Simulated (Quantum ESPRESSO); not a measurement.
System: MgO₂ (space group Pa-3).

Calculation (Quantum ESPRESSO 7.5): plane-wave DFT, no spin polarisation; energies at scaled volumes of the given cell, shape and fractions fixed, counted from the fit's minimum, third-order Birch-Murnaghan fit. All runs: no spin polarisation.

| setting | value |
| --- | --- |
| occupations | Fermi–Dirac |
| smearing width | 0.05 eV |

Settings that differ: PBEsol: density cutoff 4900 eV, wave cutoff 612 eV, k mesh 6×6×6, potentials GBRV-1.5-PBEsol; PBEsol + D3(BJ): density cutoff 4570 eV, wave cutoff 1140 eV, k mesh 5×5×5, potentials PseudoDojo-0.4.1-SR-PBEsol-standard.

What does the calculation give for the pressure against volume, with one curve for each functional? The cases: PBEsol; PBEsol + D3(BJ).

The fitted equilibrium volumes, smallest first, are PBEsol + D3(BJ) 9.261, PBEsol 9.455 Å³/atom. The fitted bulk moduli, smallest first, are PBEsol 148.6, PBEsol + D3(BJ) 153.9 GPa. For PBEsol, the pressure falls from 11.66 GPa at volume 8.8189 Å³/atom to −6.98 GPa at 9.9447 Å³/atom, and changes sign near 9.44 Å³/atom. For PBEsol + D3(BJ), the pressure falls from 8.24 GPa at volume 8.8189 Å³/atom to −9.52 GPa at 9.9447 Å³/atom, and changes sign near 9.26 Å³/atom.

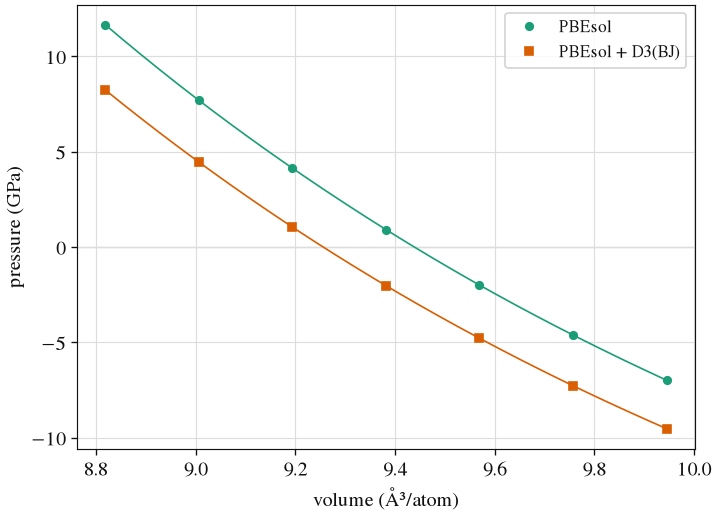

Note: shape and atomic fractions are frozen while scaling, which makes layered, chain and framework solids too stiff.

Wall times with 12 atoms in the input: PBEsol single point (7 runs), 58 to 64 s each on 2 MPI ranks; PBEsol+D3(BJ) single point (7 runs), 98 s to 1.7 min each on one thread; PBEsol equation of state, 7.2 min on 2 MPI ranks; PBEsol+D3(BJ) equation of state, 12 min on one thread. They ran on Arm Neoverse V1 or Arm Neoverse V2. Each time covers all that its run computed. The hosts were shared, so the times are rough.
